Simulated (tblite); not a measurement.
## Run report: HgC2S2N2, single-point calculation

HgC2S2N2 (7 atoms in the cell), computed with GFN2-xTB tight binding on a periodic cluster of cells at the zone centre (tblite 0.8.0).

The structure derives from an entry of the Crystallography Open Database. The geometry comes from this level: r2scan-rvv10 (a point of a series of volumes). It belongs to a series of runs on one base structure; here: volume -6%.

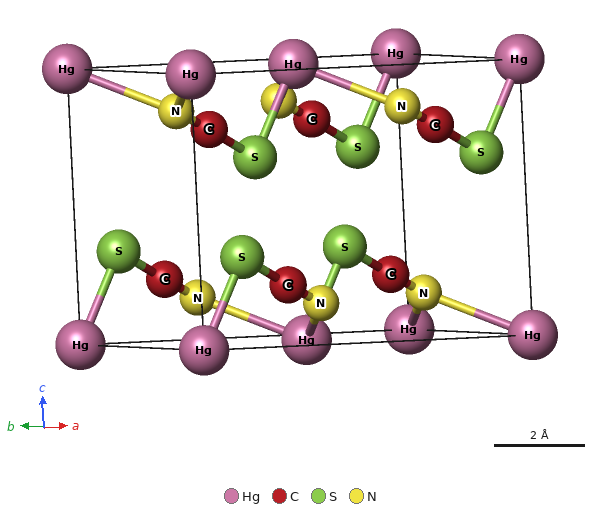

**Figure 1.** The structure as given in the input (ball-and-stick view of the cell 2 times as large as that of the calculation, set on its symmetry axes, seen at an oblique angle). An atom can appear more than once, as a periodic image.

Results in brief

```tsv
quantity	value
outcome	converged
space group (tolerance 0.01 Å)	C2/m (12)
electrons treated	32
total energy	−474.1678 eV
band gap	2.69 eV
pressure	4.61 GPa
hardware	1 thread of Arm Neoverse V2, 24 GiB of memory available, shared host
wall time	6 s
peak memory	0.12 GiB
```

Input file
```python
import json
from ase import Atoms
from ase.build import make_supercell
from ase.units import Bohr, GPa, Hartree
from tblite.interface import Calculator

atoms = Atoms(['Hg', 'C', 'C', 'S', 'S', 'N', 'N'],
              cell=[[5.25568925, -1.9327422, 0.0613105], [5.25568925, 1.9327422, 0.0613105], [-0.50002381, 0.0, 6.18572234]],
              scaled_positions=[[0.0, 0.0, 0.0], [0.26472868, 0.26472868, 0.22265572], [0.73527132, 0.73527132, 0.77734428], [0.129510815, 0.129510815, 0.330948213], [0.870489185, 0.870489185, 0.669051787], [0.362389602, 0.362389602, 0.150842556], [0.637610398, 0.637610398, 0.849157444]],
              pbc=True)
cluster = make_supercell(atoms, [[1, 1, 0], [-3, 3, 0], [0, 0, 2]])
calc = Calculator('GFN2-xTB', cluster.numbers, cluster.positions / Bohr, lattice=cluster.cell[:] / Bohr, periodic=cluster.pbc)
calc.set('temperature', 0.02 / Hartree)
calc.set('max-iter', 150)
res = calc.singlepoint()
levels = res.get('orbital-energies') * Hartree
nv = round(res.get('orbital-occupations').sum() / 2)
cells = len(cluster) // len(atoms)
out = {'energy_per_cell': res.get('energy') * Hartree / cells, 'homo': levels[nv - 1], 'lumo': levels[nv],
       'stress': (-res.get('virial') * Hartree / cluster.get_volume() / GPa).tolist(), 'charges': res.get('charges')[:len(atoms)].tolist(), 'electrons': 2 * nv / cells}
json.dump(out, open('results.json', 'w'))
for key, value in out.items():
    print(key, value)
```

Run as:
```bash
python run.py
```

The program's output
```
------------------------------------------------------------
  cycle        total energy    energy error   density error
------------------------------------------------------------
      1     -205.9201835546  -2.0921432E+02   3.9871812E-01
      2     -207.9678362642  -2.0476527E+00   2.2515477E-01
      3     -208.3433181069  -3.7548184E-01   1.8074345E-01
      4     -209.0755288508  -7.3221074E-01   8.2676671E-02
      5     -209.1001418414  -2.4612991E-02   4.7223355E-02
      6     -209.0950419479   5.0998935E-03   2.5382309E-02
      7     -209.1022310905  -7.1891426E-03   1.0988379E-02
      8     -209.1039784915  -1.7474010E-03   4.2207672E-03
      9     -209.1040224901  -4.3998606E-05   1.9433365E-03
     10     -209.1040748141  -5.2323945E-05   7.2684195E-04
     11     -209.1041164392  -4.1625113E-05   3.8289006E-04
     12     -209.1041243366  -7.8974139E-06   1.5237732E-04
     13     -209.1041247500  -4.1341130E-07   3.6425559E-05
     14     -209.1041247404   9.6577253E-09   2.7551454E-05
     15     -209.1041247706  -3.0206621E-08   9.1804390E-06
------------------------------------------------------------

 total:                                   5.418 sec
energy_per_cell -474.1677548682697
homo -9.884526321497795
lumo -7.197511664624461
stress [[8.615916726209186, 1.3955760266565828e-06, -0.8859117438819554], [1.3955760266732551e-06, 0.664575494855146, 7.251830499097626e-08], [-0.8859117438819503, 7.251830498748788e-08, 4.5436407684629065]]
charges [0.3493817028697124, 0.12323820529661567, 0.12324183978966086, -0.04672288509850871, -0.04672912798987114, -0.25119906847069173, -0.25120213013166715]
electrons 32.0
```
